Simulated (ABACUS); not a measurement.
Run report: SiC, geometry relaxation (part 1 of 2)

SiC (F-43m, 2 atoms in the cell), computed with Kohn-Sham DFT of a periodic cell, rSCAN, SG15 ONCV 1.2 PBE, no spin polarisation (ABACUS 3.10.1).

The structure derives from an entry of the Crystallography Open Database.

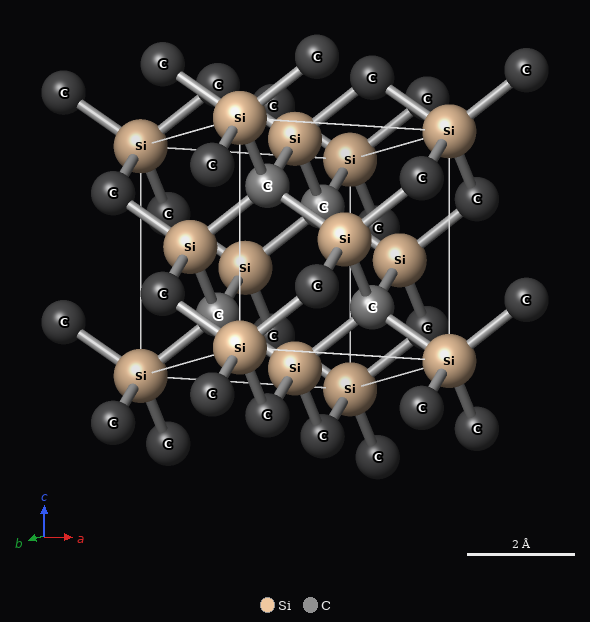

Fig. 1: The structure as given in the input (ball-and-stick view of the cell 4 times as large as that of the calculation, set on its symmetry axes, seen at an oblique angle; neighbours outside the cell are drawn fainter). Near neighbours in the crystal (not all of them lie inside the picture): Si has 4 C at 1.89 Å; C has 4 Si at 1.89 Å.

### Input file
```
INPUT_PARAMETERS
suffix              SiC
calculation         cell-relax
basis_type          pw
pseudo_dir          ./
latname             fcc
symmetry            1
dft_functional      MGGA_X_RSCAN+MGGA_C_RSCAN
ecutwfc             95
pseudo_rcut         10
nspin               1
nbands              8
ks_solver           dav
smearing_method     fd
smearing_sigma      0.00367493
scf_thr             1e-08
scf_nmax            100
mixing_type         broyden
mixing_beta         0.7
cal_force           1
cal_stress          1
mixing_tau          1
relax_nmax          60
force_thr_ev        0.02
relax_method        cg
out_stru            1
stress_thr          0.5
kpar                4
```

### File STRU
```
ATOMIC_SPECIES
Si 28.0850 Si_ONCV_PBE-1.2.upf
C 12.0110 C_ONCV_PBE-1.2.upf

LATTICE_CONSTANT
8.2354264511

ATOMIC_POSITIONS
Direct

Si
0.0
1
0.0000000000 0.0000000000 0.0000000000 1 1 1

C
0.0
1
0.2500000000 0.2500000000 0.2500000000 1 1 1
```

### File KPT
```
K_POINTS
0
Gamma
6 6 6 0 0 0
```

Command:
```bash
OMP_NUM_THREADS=1 mpirun -np 4 abacus > log
```

### Output
```
ABACUS v3.10.1

               Atomic-orbital Based Ab-initio Computation at UStc

 ------------------------------------------------------------------------------------

 READING GENERAL INFORMATION
                           global_out_dir = OUT.SiC/
                           global_in_card = INPUT
                               pseudo_dir = ./
                              orbital_dir =
                                    DSIZE = 4
                                    GSIZE = 1

 READING UNITCELL INFORMATION
                                    ntype = 2
                  lattice constant (Bohr) = 8.23543
              lattice constant (Angstrom) = 4.358

 READING ATOM TYPE 1
                               atom label = Si
                      L=0, number of zeta = 1
                      L=1, number of zeta = 1
                      L=2, number of zeta = 1
             number of atom for this type = 1

 READING ATOM TYPE 2
                               atom label = C
                      L=0, number of zeta = 1
                      L=1, number of zeta = 1
                      L=2, number of zeta = 1
             number of atom for this type = 1

                        TOTAL ATOM NUMBER = 2
DIRECT COORDINATES
    atom                   x                   y                   z     mag                  vx                  vy                  vz
taud_Si1            0.0000000000        0.0000000000        0.0000000000  0.0000        0.0000000000        0.0000000000        0.0000000000
taud_C1            0.2500000000        0.2500000000        0.2500000000  0.0000        0.0000000000        0.0000000000        0.0000000000

                          Volume (Bohr^3) = 139.636
                             Volume (A^3) = 20.6919

 Lattice vectors: (Cartesian coordinate: in unit of a_0)
                 -0.5                  +0                +0.5
                   +0                +0.5                +0.5
                 -0.5                +0.5                  +0
 Reciprocal vectors: (Cartesian coordinate: in unit of 2 pi/a_0)
                   -1                  -1                  +1
                   +1                  +1                  +1
                   -1                  +1                  -1
 The esolver type has been set to : ksdft_pw

                PAO radial cut off (Bohr) = 10

 Read in pseudopotential file is Si_ONCV_PBE-1.2.upf
                     pseudopotential type = NC
          exchange-correlation functional = PBE
                 nonlocal core correction = 0
                        valence electrons = 4
                                     lmax = 1
                           number of zeta = 0
                     number of projectors = 4
                           L of projector = 0
                           L of projector = 0
                           L of projector = 1
                           L of projector = 1
 XC functional updated to : MGGA_X_RSCAN+MGGA_C_RSCAN
          exchange-correlation functional = MGGA_X_RSCAN+MGGA_C_RSCAN
                PAO radial cut off (Bohr) = 10

 Read in pseudopotential file is C_ONCV_PBE-1.2.upf
                     pseudopotential type = NC
          exchange-correlation functional = PBE
                 nonlocal core correction = 0
                        valence electrons = 4
                                     lmax = 1
                           number of zeta = 0
                     number of projectors = 4
                           L of projector = 0
                           L of projector = 0
                           L of projector = 1
                           L of projector = 1
 XC functional updated to : MGGA_X_RSCAN+MGGA_C_RSCAN
          exchange-correlation functional = MGGA_X_RSCAN+MGGA_C_RSCAN
     initial pseudo atomic orbital number = 0

 SETUP THE ELECTRONS NUMBER
            electron number of element Si = 4
      total electron number of element Si = 4
             electron number of element C = 4
       total electron number of element C = 4
            AUTOSET number of electrons:  = 8
                           occupied bands = 4
                                   NBANDS = 8
                                   NLOCAL = 18

 SETUP THE PLANE WAVE BASIS
 energy cutoff for charge/potential (unit:Ry) = 380
            fft grid for charge/potential = [ 40, 40, 40 ]
                        fft grid division = [ 1, 1, 1 ]
        big fft grid for charge/potential = [ 40, 40, 40 ]
                                     nbxx = 64000
                                     nrxx = 64000

 SETUP PLANE WAVES FOR CHARGE/POTENTIAL
                    number of plane waves = 17477
                         number of sticks = 889

 PARALLEL PW FOR CHARGE/POTENTIAL
     PROC   COLUMNS(POT)             PW
        1            889          17477
 --------------- sum -------------------
        1            889          17477
                            number of |g| = 220
                                  max |g| = 652
                                  min |g| = 0

----------- Double Check Mixing Parameters Begin ------------
mixing_type: broyden
mixing_beta: 0.7
mixing_gg0: 1
mixing_gg0_min: 0.1
mixing_ndim: 8
----------- Double Check Mixing Parameters End ------------

 LATTICE VECTORS: (CARTESIAN COORDINATE: IN UNIT OF A0)
                 -0.5                  +0                +0.5
                   +0                +0.5                +0.5
                 -0.5                +0.5                  +0
                       right hand lattice = 1
                                   NORM_A = 0.707107
                                   NORM_B = 0.707107
                                   NORM_C = 0.707107
                           ALPHA (DEGREE) = 60
                           BETA  (DEGREE) = 60
                           GAMMA (DEGREE) = 60

 The lattice vectors have been changed (STRU_SIMPLE.cif)

(for optimal symmetric configuration:)
                             BRAVAIS TYPE = 3
                     BRAVAIS LATTICE NAME = 03. Cubic F (face-centered)
                                    ibrav = 3
                                    IBRAV = 3
                                  BRAVAIS = FACE CENTERED CUBIC
                       LATTICE CONSTANT A = 1
Original cell was already a primitive cell.
                        ROTATION MATRICES = 48
              PURE POINT GROUP OPERATIONS = 24
                   SPACE GROUP OPERATIONS = 24
                                       C2 = 3
                                       C3 = 8
                                       C4 = 0
                                       C6 = 0
                                       S1 = 6
                                       S3 = 0
                                       S4 = 6
                                       S6 = 0
                              POINT GROUP = T_d
                                       C2 = 3
                                       C3 = 8
                                       C4 = 0
                                       C6 = 0
                                       S1 = 6
                                       S3 = 0
                                       S4 = 6
                                       S6 = 0
               POINT GROUP IN SPACE GROUP = T_d

 SETUP K-POINTS
                                    nspin = 1
                   Input type of k points = Monkhorst-Pack(Gamma)
                                   nkstot = 216
                       right hand lattice = 1
(for reciprocal lattice: )
                             BRAVAIS TYPE = 2
                     BRAVAIS LATTICE NAME = 02. Cubic I (body-centered)
                                    ibrav = 2
                       right hand lattice = 1
(for k-lattice: )
                             BRAVAIS TYPE = 2
                     BRAVAIS LATTICE NAME = 02. Cubic I (body-centered)
                                    ibrav = 2
                       right hand lattice = 1
                        ROTATION MATRICES = 48
                               nkstot_ibz = 16
K-POINTS REDUCTION ACCORDING TO SYMMETRY
     IBZ    DIRECT_X    DIRECT_Y    DIRECT_Z  WEIGHT  ibz2bz
       1  0.00000000  0.00000000  0.00000000  0.0046       0
       2  0.16666667  0.16666667  0.16666667  0.0370       1
       3  0.33333333  0.33333333  0.33333333  0.0370       2
       4  0.50000000  0.50000000  0.50000000  0.0185       3
       5  0.16666667  0.16666667  0.00000000  0.0278       7
       6  0.33333333  0.33333333  0.16666667  0.1111       8
       7  0.50000000  0.50000000  0.33333333  0.1111       9
       8  0.50000000  0.33333333  0.33333333  0.1111      10
       9  0.33333333  0.16666667  0.16666667  0.0556      11
      10  0.33333333  0.33333333  0.00000000  0.0278      14
      11  0.50000000  0.50000000  0.16666667  0.1111      15
      12 -0.33333333  0.33333333  0.33333333  0.0556      16
      13  0.50000000  0.50000000  0.00000000  0.0139      21
      14  0.50000000  0.33333333  0.16666667  0.1111      51
      15  0.50000000  0.33333333 -0.33333333  0.1111      52
      16  0.50000000  0.33333333 -0.16666667  0.0556      58

                               nkstot now = 16
[... K-POINTS DIRECT COORDINATES: 16 rows ...]

           k-point number in this process = 4
       minimum distributed K point number = 4
[... stars of the k points ...]

[... K-POINTS CARTESIAN COORDINATES: 4 rows ...]

[... K-POINTS DIRECT COORDINATES: 4 rows ...]

 SETUP PLANE WAVES FOR WAVE FUNCTIONS
     energy cutoff for wavefunc (unit:Ry) = 95
              fft grid for wave functions = [ 40, 40, 40 ]
                    number of plane waves = 2685
                         number of sticks = 253

 PARALLEL PW FOR WAVE FUNCTIONS
     PROC   COLUMNS(POT)             PW
        1            253           2685
 --------------- sum -------------------
        1            253           2685

 SETUP NONLOCAL PSEUDOPOTENTIALS IN PLANE WAVE BASIS
 Si non-local projectors:
 projector 1 L=0
 projector 2 L=0
 projector 3 L=1
 projector 4 L=1
 C non-local projectors:
 projector 1 L=0
 projector 2 L=0
 projector 3 L=1
 projector 4 L=1
      TOTAL NUMBER OF NONLOCAL PROJECTORS = 16

 Init Non-Local PseudoPotential table :
 Init Non-Local-Pseudopotential done.

                                     npwx = 2186

 -------------------------------------------
 STEP OF RELAXATION : 1
 -------------------------------------------
                                 init_chg = atomic

 PW ALGORITHM --------------- ION=   1  ELEC=   1--------------------------------

 Density error is 0.356457971034
                          Error Threshold = 0.01
----------------------------------------------------------
     Energy           Rydberg                 eV
----------------------------------------------------------
 E_KohnSham     -19.2327960845       -261.6756152211
 E_Harris       -18.1689876748       -247.2017592693
 E_Fermi        0.6979613439         9.4962512603
----------------------------------------------------------

 PW ALGORITHM --------------- ION=   1  ELEC=   2--------------------------------

 Density error is 0.0280417900192
                          Error Threshold = 0.00445572463793
----------------------------------------------------------
     Energy           Rydberg                 eV
----------------------------------------------------------
 E_KohnSham     -19.3221017560       -262.8906812178
 E_Harris       -19.5926641318       -266.5718711924
 E_Fermi        0.7549631919         10.2718011901
----------------------------------------------------------

 PW ALGORITHM --------------- ION=   1  ELEC=   3--------------------------------

 Density error is 0.0014395452611
                          Error Threshold = 0.00035052237524
----------------------------------------------------------
     Energy           Rydberg                 eV
----------------------------------------------------------
 E_KohnSham     -19.3285473939       -262.9783786200
 E_Harris       -19.2980818044       -262.5638730096
 E_Fermi        0.7425401430         10.1027769386
----------------------------------------------------------

 PW ALGORITHM --------------- ION=   1  ELEC=   4--------------------------------

 Density error is 4.30123053892e-05
                          Error Threshold = 1.79943157637e-05
----------------------------------------------------------
     Energy           Rydberg                 eV
----------------------------------------------------------
 E_KohnSham     -19.3287641806       -262.9813281546
 E_Harris       -19.3192792779       -262.8522794322
 E_Fermi        0.7491359163         10.1925170386
----------------------------------------------------------

 PW ALGORITHM --------------- ION=   1  ELEC=   5--------------------------------

 Density error is 5.39323090561e-06
                          Error Threshold = 5.37653817365e-07
----------------------------------------------------------
     Energy           Rydberg                 eV
----------------------------------------------------------
 E_KohnSham     -19.3287761256       -262.9814906739
 E_Harris       -19.3320782911       -263.0264189416
 E_Fermi        0.7498241223         10.2018805605
----------------------------------------------------------

 PW ALGORITHM --------------- ION=   1  ELEC=   6--------------------------------

 Density error is 7.13570048677e-08
                          Error Threshold = 6.74153863201e-08
----------------------------------------------------------
     Energy           Rydberg                 eV
----------------------------------------------------------
 E_KohnSham     -19.3287772554       -262.9815060458
 E_Harris       -19.3284968797       -262.9776913391
 E_Fermi        0.7495773612         10.1985232035
----------------------------------------------------------

 PW ALGORITHM --------------- ION=   1  ELEC=   7--------------------------------

 Density error is 2.85087730451e-09
                          Error Threshold = 8.91962560846e-10
----------------------------------------------------------
     Energy           Rydberg                 eV
----------------------------------------------------------
 E_KohnSham     -19.3287772817       -262.9815064043
 E_KS(sigma->0) -19.3287772817       -262.9815064036
 E_Harris       -19.3286773884       -262.9801472856
 E_band         1.8273805354         24.8627876954
 E_one_elec     5.3491149106         72.7784420408
 E_Hartree      2.3728697543         32.2845492700
 E_xc           -6.1195401772        -83.2606155498
 E_Ewald        -20.9312217693       -284.7838821638
 E_entropy(-TS) -0.0000000001        -0.0000000015
 E_descf        0.0000000000         0.0000000000
 E_exx          0.0000000000         0.0000000000
 E_Fermi        0.7495640904         10.1983426454
```

Hardware: 4 MPI ranks of Intel Xeon Platinum 8488C (Sapphire Rapids).
